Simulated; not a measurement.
System: ZrO₂, space group Fm-3m (No. 225).

Starting cell:
```
CELL_PARAMETERS angstrom
5.07000 0.00000 0.00000
0.00000 -5.07000 0.00000
0.00000 0.00000 -5.07000
ATOMIC_POSITIONS crystal
Zr 0.00000 0.50000 0.50000
Zr 0.50000 0.00000 0.50000
Zr 0.50000 0.50000 0.00000
Zr 0.00000 0.00000 0.00000
O 0.25000 0.25000 0.25000
O 0.75000 0.75000 0.25000
O 0.75000 0.25000 0.75000
O 0.25000 0.75000 0.75000
O 0.75000 0.75000 0.75000
O 0.25000 0.25000 0.75000
O 0.25000 0.75000 0.25000
O 0.75000 0.25000 0.25000
```

How it was computed, with an electronic-structure code: one atom of a crystal moved along a line, all else fixed, by plane-wave density functional theory with PAW datasets, free energies less that of the undisturbed cell, pressure positive in compression; scalar-relativistic. Level: r2SCAN, no spin polarisation.

| setting | value |
| --- | --- |
| wave cutoff | 500 eV |
| k mesh | 6×6×6 |
| occupations | Gaussian |
| smearing width | 0.05 eV |
| k shift | (0, 0, 0) (mesh steps) |
| start | as given |
| moved atom | 5 |
| direction | (1, 0, 0) (Cartesian unit vector) |

The points at displacement −0.24, −0.12, 0.18 and 0.3 follow from computed ones by symmetry.

Describe the result: the energy change, force along the direction (sum over moved atoms) and pressure against displacement. The displacement takes the values −0.30, −0.24, −0.18, −0.12, −0.06, 0.00, 0.06, 0.12, 0.15, 0.18, 0.21, 0.24, 0.27, 0.30 Å.

The energy rises on both sides of the starting structure, which is therefore a minimum along this path. The energy change is 0.5655 eV/cell at displacement −0.30 Å and 0.5655 eV/cell at 0.30 Å; the lowest computed point is at displacement 0.00 Å (0.0000 eV/cell). The force along the direction (sum over moved atoms) falls from 3.86 eV/Å at displacement −0.30 Å to −3.86 eV/Å at 0.30 Å, and changes sign near 0.00 Å. The pressure goes from 4.901 GPa at displacement −0.30 Å to 4.901 GPa at 0.30 Å, not monotonically, with a low of 3.005 GPa at 0.00 Å.

```tsv
displacement (Å)	energy change (eV/cell)	force along the direction (sum over moved atoms) (eV/Å)	pressure (GPa)
-0.30	0.5655	3.86	4.901
-0.24	0.3589	3.04	4.221
-0.18	0.2006	2.25	3.690
-0.12	0.0887	1.48	3.310
-0.06	0.0221	0.74	3.082
0.00	0.0000	0.00	3.005
0.06	0.0221	-0.74	3.082
0.12	0.0887	-1.48	3.310
0.15	0.1389	-1.86	3.481
0.18	0.2006	-2.25	3.690
0.21	0.2739	-2.64	3.937
0.24	0.3589	-3.04	4.221
0.27	0.4561	-3.44	4.542
0.30	0.5655	-3.86	4.901
```

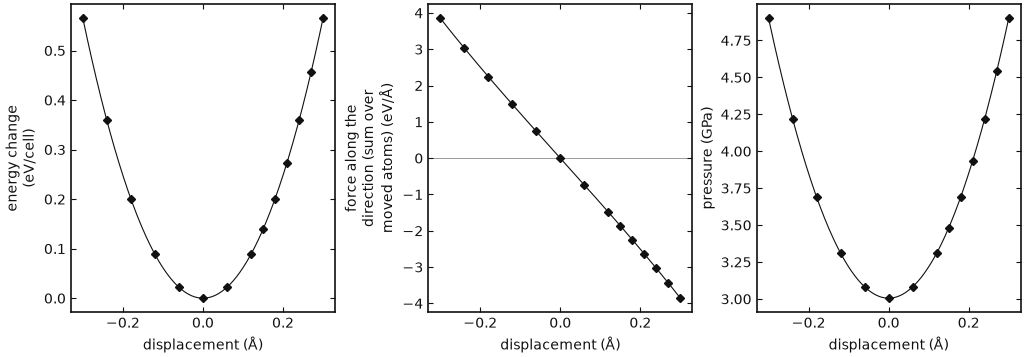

Keep in mind: reference crystal is not relaxed.

Run times: 10 of the runs behind this (r2SCAN single point; inputs of 12 atoms) took 8 to 36 s of wall time each (median 28 s), on 2 threads of virtual AMD Turin (Zen 5). Launch command: `dft run input.yaml --threads 2 --pin off --max-ram 5120MiB --backend cpu --events-out ev --progress --plain --runs-dir out`. The hosts were shared, so the times are rough. The program was a development build.
